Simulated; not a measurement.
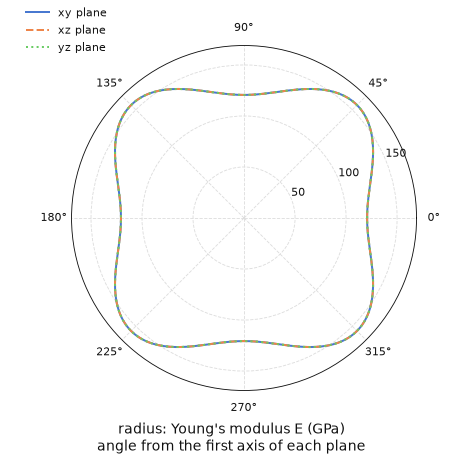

Plotted: Young's modulus as a function of direction in the xy, xz and yz planes.

Method: plane-wave DFT, no spin polarisation; elastic constants in Voigt order on the axes of the given cell. Level: PBEsol.

### For which of these solids was it computed?
A. BeTe, F-43m (No. 216), 21.3 Å³/atom
B. Si, Fd-3m (No. 227), 20.2 Å³/atom
C. C, Fd-3m (No. 227), 5.7 Å³/atom
D. CsI, Pm-3m (No. 221), 47.6 Å³/atom

B, Si: E along x, y, z: 121, 121, 121 GPa. The others give: CsI, E along x, y, z: 20.6, 20.6, 20.6 GPa; C, E along x, y, z: 1020, 1020, 1020 GPa; BeTe, E along x, y, z: 80.2, 80.2, 80.2 GPa.

For C, limits of the calculation: cell stressed by over 3 GPa; pulay correction over one gpa.

Timing: 4 timed runs behind this (PBEsol elastic-constant) took 6.1 to 21 s of wall time each, on 2 threads of Intel Xeon at 2.5 GHz (Skylake/Cascade Lake) or Intel Xeon at 2.7 GHz. Shared hosts; development build.
